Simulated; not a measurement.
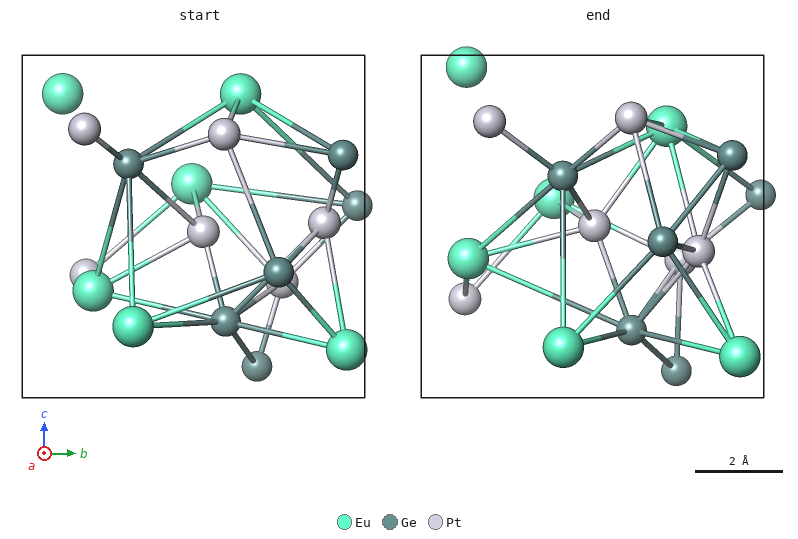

The structure of an amorphous cell of composition EuGePt (coarse preliminary run) before (left) and after (right) a relaxation, at one scale.

Style: ball-and-stick. Shown: the cell of the calculation, along the a axis.

Level of theory: DFT PBE, scalar-relativistic, plane waves, PAW. (plane-wave cutoff 420 eV; k-point mesh 1 × 1 × 1; occupations gaussian; smearing width 0.1 eV; collinear spin; atoms relaxed in a fixed cell; force threshold 0.3 eV/Å; at most 10 steps)

Describe what moved and what it gained.

The relaxation stopped without meeting its thresholds, so the last structure isn't shown to be converged. It used up its limit of 10 steps. After 9 geometry steps the energy has fallen by 14.841 eV per cell of the calculation. The largest force component goes from 9.8 to 0.32 eV/Å. The largest moves, 1.05 Å, are those of Eu atoms. By element the largest moves are Eu 1.05 Å, Ge 1.03 Å, Pt 0.90 Å. The lattice vectors keep their values. Among the contacts that change: Eu–Pt 4.178 → 2.917 Å, Eu–Ge 4.360 → 3.117 Å, Eu–Ge 4.134 → 3.132 Å, Eu–Pt 4.041 → 3.051 Å. New near contacts form, among them: Eu–Ge (4.36 → 3.12 Å), Eu–Pt (3.87 → 2.91 Å), Eu–Pt (4.04 → 3.05 Å), Eu–Pt (4.18 → 2.92 Å). Among the angles between lasting bonds that change: Eu–Ge–Pt 128.8° → 175.6°, Eu–Ge–Pt 130.4° → 87.3°, Ge–Eu–Pt 60.8° → 102.5°. Cost: 74 s on 8 threads of Arm Neoverse V1, on a shared host, peak memory 0.99 GiB.

Limits of the set-up: the periodic images lie only 7.9 Å apart, so the values are limited by the cell's size; 4f states are treated without a Hubbard U.
